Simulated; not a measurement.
Single-point calculation, with input and output: CoO (part 2 of 2)

CoO (2 atoms in the cell); DFT PBE+U+J, spin-orbit coupling, plane waves, PAW, U = 3 eV, J = 0.7 eV on Co atom 1 d; cutoff 420 eV, 9×9×9 k-mesh, Gaussian smearing of 0.05 eV. The structure derives from an entry of the Crystallography Open Database. It belongs to a series of runs on one base structure; here: natural orbitals of the symmetric run, filled by rank.

Geometry of the input (Å; fractional positions):
```
-1.5080  1.5080  2.1073
1.5080  -1.5080  2.1073
1.5080  1.5080  -2.1073
Co 0.0000  0.0000  0.0000
O  0.5000  0.5000  0.0000
```

What the program printed, continued
```
SCF iter   1: F=—  HF=-5692.723275 eV  |F-HF|=—  |Δ(HF+E_count)|=         —  Δρ=3.17e-1  dr2=1.47e1  dr2_m=1.61e0  ethr=3.10e-3  |M|=1.98e0 ∫|m|=1.98e0 μB  |m|>n=0.0e0 m-floor=0.0e0 τ_xc=0.0e0 mc-row=0.0e0  β_m=0.30  ⟨swp⟩=6.9  Hψ=20197  notcnv=0  defer=39
preconditioner: auto → none  [metal: Δε(μ)=0.005 eV  Ē_g=13.184 eV  σ=0.050 eV  W_gap=0.06  n_scr=8 (ndim 8)  ℏωp=32.8 eV  f_vac=0.000  D(μ)=3.03/eV (n_scr^D=58)  sad-step TF]
SCF iter   2: F=—  HF=-5691.573700 eV  |F-HF|=—  |Δ(HF+E_count)|=    1.15e0  Δρ=1.08e-1  dr2=6.56e-1  dr2_m=5.13e-1  ethr=3.10e-3  |M|=3.00e0 ∫|m|=3.00e0 μB  |m|>n=0.0e0 m-floor=0.0e0 τ_xc=1.1e-3 mc-row=0.0e0  β_m=1.00  ⟨swp⟩=3.0  Hψ=9160  notcnv=0  defer=447
SCF iter   3: F=—  HF=-5691.625127 eV  |F-HF|=—  |Δ(HF+E_count)|=   5.14e-2  Δρ=6.25e-2  dr2=1.71e-1  dr2_m=3.52e-3  ethr=2.85e-3  |M|=3.00e0 ∫|m|=3.01e0 μB  |m|>n=0.0e0 m-floor=0.0e0 τ_xc=2.8e-3 mc-row=0.0e0  β_m=1.00  ⟨swp⟩=2.5  Hψ=7625  notcnv=0  defer=477
SCF iter   4: F=—  HF=-5691.796927 eV  |F-HF|=—  |Δ(HF+E_count)|=   1.72e-1  Δρ=2.31e-2  dr2=2.23e-2  dr2_m=1.15e-3  ethr=7.44e-4  |M|=3.00e0 ∫|m|=3.01e0 μB  |m|>n=0.0e0 m-floor=0.0e0 τ_xc=3.7e-3 mc-row=0.0e0  β_m=0.30  ⟨swp⟩=2.1  Hψ=5962  notcnv=0  defer=477
Mixer restart at iter 4: flushing history
spin-set hold released at iteration 4 (site moments contracting): the magnetisation degrees of freedom join the quasi-Newton model from the next iteration; the mixer history was flushed
SCF iter   5: F=—  HF=-5691.886388 eV  |F-HF|=—  |Δ(HF+E_count)|=   8.95e-2  Δρ=1.67e-2  dr2=1.10e-2  dr2_m=7.44e-4  ethr=9.69e-5  |M|=3.00e0 ∫|m|=3.01e0 μB  |m|>n=0.0e0 m-floor=0.0e0 τ_xc=4.4e-3 mc-row=0.0e0  β_m=0.63  ⟨swp⟩=2.4  Hψ=6858  notcnv=0  defer=477
SCF iter   6: F=—  HF=-5692.012787 eV  |F-HF|=—  |Δ(HF+E_count)|=   1.26e-1  Δρ=3.10e-2  dr2=1.38e-1  dr2_m=1.97e-3  ethr=4.77e-5  |M|=3.00e0 ∫|m|=3.01e0 μB  |m|>n=0.0e0 m-floor=0.0e0 τ_xc=5.8e-3 mc-row=0.0e0  β_m=0.46  ⟨swp⟩=3.0  Hψ=8355  notcnv=0  defer=479
SCF iter   7: F=—  HF=-5691.982601 eV  |F-HF|=—  |Δ(HF+E_count)|=   3.02e-2  Δρ=1.90e-3  dr2=4.59e-4  dr2_m=3.55e-5  ethr=4.77e-5  |M|=3.00e0 ∫|m|=3.01e0 μB  |m|>n=0.0e0 m-floor=0.0e0 τ_xc=6.0e-3 mc-row=0.0e0  β_m=0.56  ⟨swp⟩=2.8  Hψ=8470  notcnv=0  defer=477
SCF iter   8: F=—  HF=-5691.982551 eV  |F-HF|=—  |Δ(HF+E_count)|=   4.97e-5  Δρ=5.19e-4  dr2=3.40e-5  dr2_m=4.30e-6  ethr=1.99e-6  |M|=3.00e0 ∫|m|=3.01e0 μB  |m|>n=0.0e0 m-floor=0.0e0 τ_xc=6.1e-3 mc-row=0.0e0  β_m=0.56  ⟨swp⟩=2.1  Hψ=5392  notcnv=0  defer=475
SCF iter   9: F=—  HF=-5691.982535 eV  |F-HF|=—  |Δ(HF+E_count)|=   1.60e-5  Δρ=7.32e-5  dr2=2.34e-7  dr2_m=2.42e-7  ethr=1.48e-7  |M|=3.00e0 ∫|m|=3.01e0 μB  |m|>n=0.0e0 m-floor=0.0e0 τ_xc=6.2e-3 mc-row=0.0e0  β_m=0.59  ⟨swp⟩=2.0  Hψ=6139  notcnv=0  defer=475
SCF iter  10: F=—  HF=-5691.982535 eV  |F-HF|=—  |Δ(HF+E_count)|=   2.07e-7  Δρ=3.47e-5  dr2=2.10e-8  dr2_m=5.48e-8  ethr=1.02e-9  |M|=3.00e0 ∫|m|=3.01e0 μB  |m|>n=0.0e0 m-floor=0.0e0 τ_xc=6.2e-3 mc-row=0.0e0  β_m=0.80  ⟨swp⟩=2.0  Hψ=6181  notcnv=0  defer=475
SCF iter  11: F=—  HF=-5691.982535 eV  |F-HF|=—  |Δ(HF+E_count)|=   6.45e-8  Δρ=4.25e-6  dr2=5.19e-11  dr2_m=8.46e-10  ethr=9.11e-11  |M|=3.00e0 ∫|m|=3.01e0 μB  |m|>n=0.0e0 m-floor=0.0e0 τ_xc=6.2e-3 mc-row=0.0e0  β_m=0.80  ⟨swp⟩=11.0  Hψ=27307  notcnv=0
Mixer restart at iter 11: flushing history
SCF iter  12: F=—  HF=-5691.982539 eV  |F-HF|=—  |Δ(HF+E_count)|=         —  Δρ=1.95e-5  dr2=1.27e-8  dr2_m=1.75e-8  ethr=1.00e-12  |M|=3.00e0 ∫|m|=3.01e0 μB  |m|>n=0.0e0 m-floor=0.0e0 τ_xc=6.2e-3 mc-row=0.0e0  β_m=0.80  ⟨swp⟩=3.0  Hψ=8128  notcnv=0
SCF iter  13: F=—  HF=-5692.021427 eV  |F-HF|=—  |Δ(HF+E_count)|=   3.89e-2  Δρ=3.26e-3  dr2=1.63e-3  dr2_m=5.49e-4  ethr=1.00e-12  |M|=3.00e0 ∫|m|=3.00e0 μB  |m|>n=0.0e0 m-floor=0.0e0 τ_xc=6.2e-3 mc-row=0.0e0  β_m=0.34  ⟨swp⟩=11.4  Hψ=31211  notcnv=0
SCF iter  14: F=—  HF=-5692.023548 eV  |F-HF|=—  |Δ(HF+E_count)|=   2.12e-3  Δρ=2.44e-3  dr2=6.54e-4  dr2_m=2.21e-4  ethr=1.00e-12  |M|=3.00e0 ∫|m|=3.00e0 μB  |m|>n=0.0e0 m-floor=0.0e0 τ_xc=7.2e-3 mc-row=0.0e0  β_m=0.62  ⟨swp⟩=7.0  Hψ=17694  notcnv=0
SCF iter  15: F=—  HF=-5692.025536 eV  |F-HF|=—  |Δ(HF+E_count)|=   1.99e-3  Δρ=1.84e-3  dr2=4.26e-4  dr2_m=2.49e-4  ethr=1.00e-12  |M|=2.99e0 ∫|m|=3.00e0 μB  |m|>n=0.0e0 m-floor=0.0e0 τ_xc=8.9e-3 mc-row=0.0e0  β_m=0.77  ⟨swp⟩=6.2  Hψ=16507  notcnv=0
SCF iter  16: F=—  HF=-5692.026881 eV  |F-HF|=—  |Δ(HF+E_count)|=   1.35e-3  Δρ=7.92e-4  dr2=9.82e-6  dr2_m=6.35e-5  ethr=1.00e-12  |M|=2.99e0 ∫|m|=3.00e0 μB  |m|>n=0.0e0 m-floor=0.0e0 τ_xc=1.3e-2 mc-row=0.0e0  β_m=0.63  ⟨swp⟩=6.6  Hψ=16357  notcnv=0  defer=5
SCF iter  17: F=—  HF=-5692.027777 eV  |F-HF|=—  |Δ(HF+E_count)|=   8.96e-4  Δρ=6.51e-4  dr2=4.38e-5  dr2_m=2.48e-5  ethr=1.00e-12  |M|=2.99e0 ∫|m|=3.00e0 μB  |m|>n=0.0e0 m-floor=0.0e0 τ_xc=1.7e-2 mc-row=0.0e0  β_m=0.79  ⟨swp⟩=6.0  Hψ=15716  notcnv=0  defer=37
SCF iter  18: F=—  HF=-5692.028142 eV  |F-HF|=—  |Δ(HF+E_count)|=   3.65e-4  Δρ=4.85e-4  dr2=2.46e-5  dr2_m=1.90e-5  ethr=1.00e-12  |M|=2.98e0 ∫|m|=2.99e0 μB  |m|>n=0.0e0 m-floor=0.0e0 τ_xc=2.1e-2 mc-row=0.0e0  β_m=0.89  ⟨swp⟩=6.0  Hψ=16088  notcnv=0  defer=47
SCF iter  19: F=—  HF=-5692.028241 eV  |F-HF|=—  |Δ(HF+E_count)|=   9.92e-5  Δρ=2.81e-4  dr2=1.14e-6  dr2_m=4.66e-6  ethr=1.00e-12  |M|=2.98e0 ∫|m|=2.99e0 μB  |m|>n=0.0e0 m-floor=0.0e0 τ_xc=2.2e-2 mc-row=0.0e0  β_m=0.95  ⟨swp⟩=5.2  Hψ=13855  notcnv=0  defer=81
SCF iter  20: F=—  HF=-5692.028304 eV  |F-HF|=—  |Δ(HF+E_count)|=   6.26e-5  Δρ=1.56e-4  dr2=2.81e-7  dr2_m=2.26e-6  ethr=1.00e-12  |M|=2.98e0 ∫|m|=2.99e0 μB  |m|>n=0.0e0 m-floor=0.0e0 τ_xc=2.2e-2 mc-row=0.0e0  β_m=0.97  ⟨swp⟩=5.0  Hψ=13047  notcnv=0  defer=84
SCF iter  21: F=—  HF=-5692.028321 eV  |F-HF|=—  |Δ(HF+E_count)|=   1.72e-5  Δρ=8.08e-5  dr2=4.52e-7  dr2_m=4.78e-7  ethr=1.00e-12  |M|=2.98e0 ∫|m|=2.99e0 μB  |m|>n=0.0e0 m-floor=0.0e0 τ_xc=2.3e-2 mc-row=0.0e0  β_m=0.99  ⟨swp⟩=4.7  Hψ=12174  notcnv=0  defer=87
SCF iter  22: F=—  HF=-5692.028325 eV  |F-HF|=—  |Δ(HF+E_count)|=   3.51e-6  Δρ=5.70e-5  dr2=4.59e-7  dr2_m=1.90e-7  ethr=1.00e-12  |M|=2.98e0 ∫|m|=2.99e0 μB  |m|>n=0.0e0 m-floor=0.0e0 τ_xc=2.3e-2 mc-row=0.0e0  β_m=0.99  ⟨swp⟩=4.8  Hψ=12291  notcnv=0  defer=93
SCF iter  23: F=—  HF=-5692.028326 eV  |F-HF|=—  |Δ(HF+E_count)|=   8.57e-7  Δρ=3.03e-5  dr2=1.39e-7  dr2_m=5.23e-8  ethr=1.00e-12  |M|=2.98e0 ∫|m|=2.99e0 μB  |m|>n=0.0e0 m-floor=0.0e0 τ_xc=2.3e-2 mc-row=0.0e0  β_m=1.00  ⟨swp⟩=4.0  Hψ=10845  notcnv=0  defer=101
iter 24 met the thresholds in force, and the SCF goes on: an eigenvalue changes by 0.11 meV, over its tolerance of 0.06 meV (output.eigenvalues, Limitations)
SCF iter  24: F=-5692.028326 eV  HF=-5692.028326 eV  |F-HF|=5.00e-8  |Δ(HF+E_count)|=   2.92e-7  Δρ=1.61e-5  dr2=7.85e-10  dr2_m=1.82e-8  ethr=1.00e-12  |M|=2.98e0 ∫|m|=2.99e0 μB  |m|>n=0.0e0 m-floor=0.0e0 τ_xc=2.3e-2 mc-row=0.0e0  β_m=1.00  ⟨swp⟩=11.1  Hψ=24987  notcnv=0
iter 25 met the thresholds in force, and the SCF goes on: an eigenvalue changes by 0.33 meV, over its tolerance of 0.07 meV (output.eigenvalues, Limitations)
SCF iter  25: F=-5692.028326 eV  HF=-5692.028326 eV  |F-HF|=2.55e-9  |Δ(HF+E_count)|=   2.13e-7  Δρ=1.02e-5  dr2=9.60e-9  dr2_m=5.41e-9  ethr=1.00e-12  |M|=2.98e0 ∫|m|=2.99e0 μB  |m|>n=0.0e0 m-floor=0.0e0 τ_xc=2.3e-2 mc-row=0.0e0  β_m=1.00  ⟨swp⟩=4.5  Hψ=21639  notcnv=0
Mixer restart at iter 25: flushing history
SCF iter  26: F=-5692.028326 eV  HF=-5692.028326 eV  |F-HF|=2.44e-8  |Δ(HF+E_count)|=   3.40e-8  Δρ=1.90e-5  dr2=3.30e-8  dr2_m=1.16e-8  ethr=1.00e-12  |M|=2.98e0 ∫|m|=2.99e0 μB  |m|>n=0.0e0 m-floor=0.0e0 τ_xc=2.3e-2 mc-row=0.0e0  ⟨swp⟩=4.8  Hψ=21866  notcnv=0
SCF 1 converged in 26 iterations: F = -5692.028326 eV  dr2 = 3.30e-8
  greatest PAW one-centre occupation: 1.002 electrons in one spin orbital (limit 2), on the Co atom at site 0 (counted from 0), in its partial waves of l = 1
SCF converged after 26 iterations
an eigenvalue changed by more than its tolerance at an iteration that met the thresholds in force, so the SCF went on 2 times, its first undamped step at iteration 25: the last check found none over its tolerance
Magnetization: |M| = 2.9764 μB,  M = (+2.9764, -0.0000, -0.0000) μB
Absolute magnetization: 2.9912 μB (∫|m|, with the PAW one-centre terms)
  site 0: m = (+2.5581, -0.0000, +0.0000) μB, |m| = 2.5581 μB  (R = 0.87 Å)
  site 1: m = (+0.2416, -0.0000, -0.0000) μB, |m| = 0.2416 μB  (R = 0.87 Å)
Free energy (F): -5692.028326 eV
Harris-Foulkes:  -5692.028326 eV  (|F-HF|=2.44e-8)
Internal energy: -5692.028326 eV  (E = F + TS)
E sigma→0 (E₀):  -5692.028326 eV
Fermi energy:    14.209692 eV
--- Per-component energies (eV) ---
  E_band       = -310.431564
  E_kinetic    = 617.752147
  E_local      = -3420.943692  (includes V_loc(G=0)·N_el)
  E_nonlocal   = 514.931501
  E_hartree    = 1404.558033
  E_xc         = -228.929416
  E_vxc        = -294.185659  (∫ρ·V_xc dr)
  E_hubbard    = 0.119823  (on-site DFT+U / exact-exchange correction)
  E_vhub       = -8.147780  (the Hubbard potential's part of the band-sum identity)
  E_paw        = -1677.529606  (= ΣΔE_a)
  E_vpaw       = -528.969610  (= ΣTr[D̂ρ^β])
  E_aug_tail   = 0.002470  (compensation charges beyond the density's cutoff)
  E_ewald      = -2901.989586
  E_smearing   = -0.000000  (= −TS)
  E_closure    = -0.000000  (closes the sum)
  Σ components = -5692.028326   (vs F -5692.028326, Δ=0.00e0)
--- DFT+U+J on-site energies (Liechtenstein; fll double counting; per corrected site; eV) ---
  site 0 (l=d): U=3.0000  J=0.7000  Tr N=7.2934  E_int=60.974676  E_dc=60.854853  E_U=0.119823
--- Hubbard shell moments (per corrected site; Tr N, ν in electrons; μ in μ_B) ---
  shell 0: Tr N=7.2934  μ_S=(+2.6612, -0.0000, +0.0000)  μ_L=(+0.2191, -0.0000, +0.0000)  μ=(+2.8803, -0.0000, +0.0000)  ν=0.1363 along (+1.000, +0.000, +0.000)
--- Specified on-site occupations, and those of the state reported ---
  electrons in the specified blocks: 6.8500 specified, 7.2934 found
  site 0 (l=d): largest change of an orbital's occupation 0.1467; electrons 6.8500 specified, 7.2934 found; spectral distance 0.1815
--- Forces (eV/Å), atoms counted from 1 ---
  atom   1  Co     0.00000000     0.00000000     0.00000000
  atom   2  O      0.00000000     0.00000000     0.00000000
  max |Σ_I F_I| component: 0.00e0 eV/Å
--- Stress (GPa, compression-positive) ---
       12.774253       0.000000       0.000000
        0.000000       7.339595       0.000000
        0.000000       0.000000      11.350022
  P = ⅓ Tr σ = 10.4880 GPa (104.880 kbar)
--- Band table (eV; the first three rows and the last of 125) ---
  k-point 0: bands = ["-83.0331", "-79.8045", "-47.2864", "-46.2718", "-45.8708", "-43.4987", "-42.8550", "-42.6045", "-5.9821", "-5.5797", "8.4835", "9.1442", "9.3561", "10.3050", "10.4217", "11.1327", "11.1866", "11.1983", "11.2280", "11.2831", "11.5700", "11.6442", "11.6619", "14.5673", "15.0534", "15.0565", "15.4228", "15.7150", "30.7213", "30.7967", "31.8012", "32.1622"]
  k-point 1: bands = ["-83.0327", "-79.8041", "-47.2885", "-46.2746", "-45.8734", "-43.5015", "-42.8586", "-42.6075", "-5.8119", "-5.4054", "8.3587", "8.4344", "9.2323", "10.0864", "10.1195", "10.3215", "10.8019", "10.8685", "11.3310", "11.3754", "11.5898", "11.7693", "12.1287", "14.6864", "15.2219", "15.6524", "16.2468", "17.0969", "28.7791", "29.2461", "30.9319", "31.0470"]
  k-point 2: bands = ["-83.0313", "-79.8024", "-47.2938", "-46.2816", "-45.8796", "-43.5084", "-42.8674", "-42.6147", "-5.4050", "-4.9662", "7.1756", "8.3201", "8.7703", "9.3021", "9.7828", "9.8637", "10.3808", "10.4376", "11.4491", "11.4743", "11.6833", "11.8645", "12.5050", "14.9291", "15.4374", "15.9935", "18.4355", "19.4535", "27.1159", "27.3470", "27.7938", "28.2597"]
  k-point 124: bands = ["-83.0283", "-79.7991", "-47.3106", "-46.2895", "-45.8949", "-43.5268", "-42.8760", "-42.6334", "-4.7354", "-4.1298", "7.3408", "7.7452", "8.8700", "8.8893", "9.3323", "9.4178", "9.6751", "10.2571", "10.8154", "10.9055", "11.1619", "11.4355", "12.4639", "15.6986", "15.9182", "16.1388", "20.2184", "21.1663", "24.0457", "24.5846", "25.1997", "25.8230"]
Occupation matrices written to [file]
--- Löwdin populations: 2 sites ---
  site symbol       q [e]
     0     Co     15.8126
     1      O      7.0611
  spilling = 0.005494 (of n_electrons = 23.000000)
--- Occupation matrices: 1 shell (run DFT+U table (all-electron-ortho-atomic); ε = 8.92e-3) ---
  Co0 d_3D: site group D4h (4/mmm)
  Co0 d_3D spinor Tr n = 7.2934  λ = 0.061 0.130 0.141 0.982 0.991 0.996 0.996 0.998 0.998 0.999  [yz 0.99 (T2g 1.00) E3/2g(0.57) | xy 1.00 (Eg 1.00) E3/2g(1.00) | z2 0.87 (Eg 0.87) E1/2g(0.87) | xz 1.00 (T2g 1.00) E1/2g(0.53) | 6× x2-y2 0.31 (T2g 0.64) E3/2g(0.64)]
  specified occupation → Co0 d_3D spinor: matrix, ‖Δ‖_F = 0.2293, Tr Δ = -0.4434, displaced = 0.2650, d_λ = 0.1815; orbital distance = 0.1514
  Tr n, λ and their labels are of the run-group-symmetrised matrices; stabiliser: 8 of 32 elements of G0×{1,Θ} (closed), max defect 1.2e-15 at τ = 1.9e-3
```

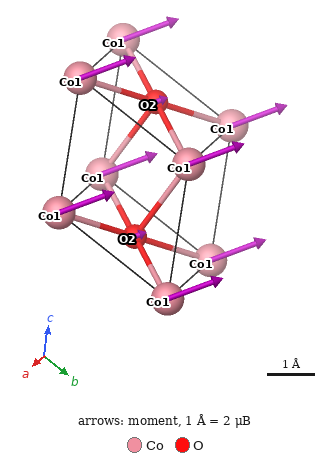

Magnetic moments of the sites as pink arrows (ball-and-stick view of the cell of the calculation, seen slightly off an axis; atoms are numbered from 1 in the order of the input); small moments hardly show. Site moments: Co1 (2.60 μB); O2 (0.56 μB). They are counted near the atoms and needn't add up to the moment of the cell.

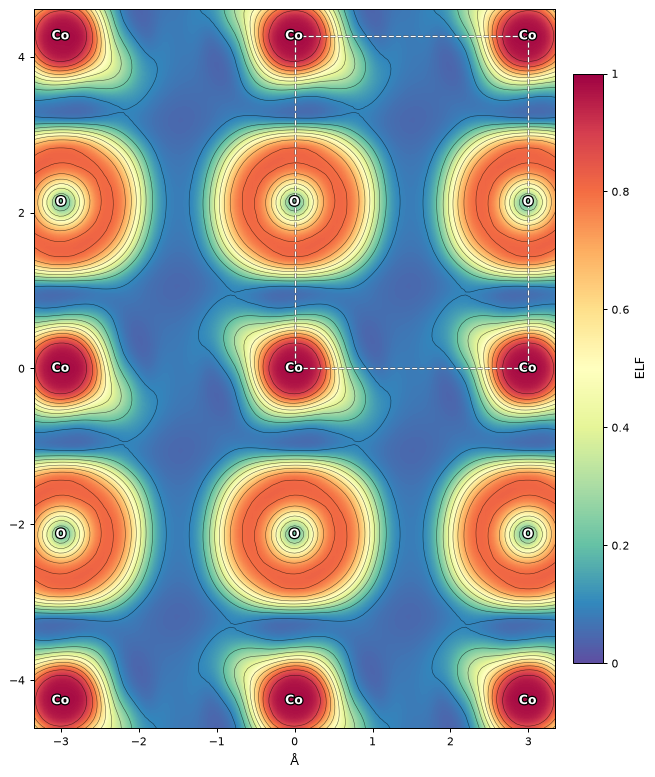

Electron localisation function on the (110) plane of the calculation cell. The section cuts through Co and O sites. Co–O (2.13 Å): the ELF is about 0.10 at the midpoint. The strong features right at Co lie inside the PAW spheres (semicore, d or f shells) and say nothing about bonding. The fields are those of the smooth PAW valence density.

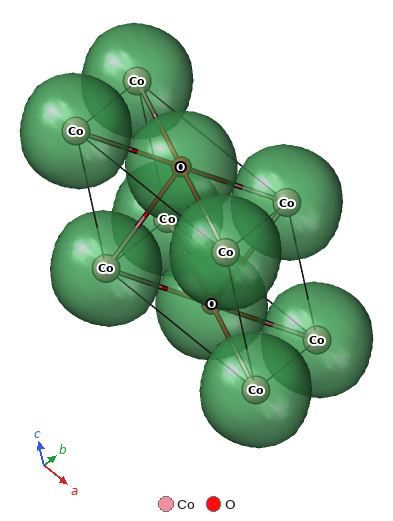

Isosurface of the valence pseudo-density at 0.6 e/Å³ (green), seen slightly off an axis. Sticks mark near contacts. The outline is the calculation cell. At this value the density breaks into separate islands; it holds about 85 % of the electrons treated as valence (semicore included). It is pinched off along the Co–O (2.11 Å) contacts. On the grid the lowest density along these lines, outside the cores, is 0.44 e/Å³ (Co–O, 2.11 Å).

Summary

- outcome: converged
- space group (tolerance 0.01 Å): I4/mmm (139)
- electrons treated: 23
- free energy: −5692.0283 eV
- Fermi energy: 14.210 eV
- gap on the k-point mesh: 0.72 eV
- net moment of the cell: 2.98 μB
- integrated absolute moment: 2.99 μB
- pressure: 10.49 GPa
- largest force (length of the vector): under 0.001 eV/Å
- hardware: 2 threads of Arm Neoverse V2, 24 GiB of memory available, shared host
- wall time: 44 s (CPU time 88 s)
- peak memory: 0.56 GiB

Remarks

Warnings of the run: the SCF threshold is looser than advised for the printed stress. The cell is under a pressure of 10.5 GPa at this level, so it is not at its volume of zero pressure.
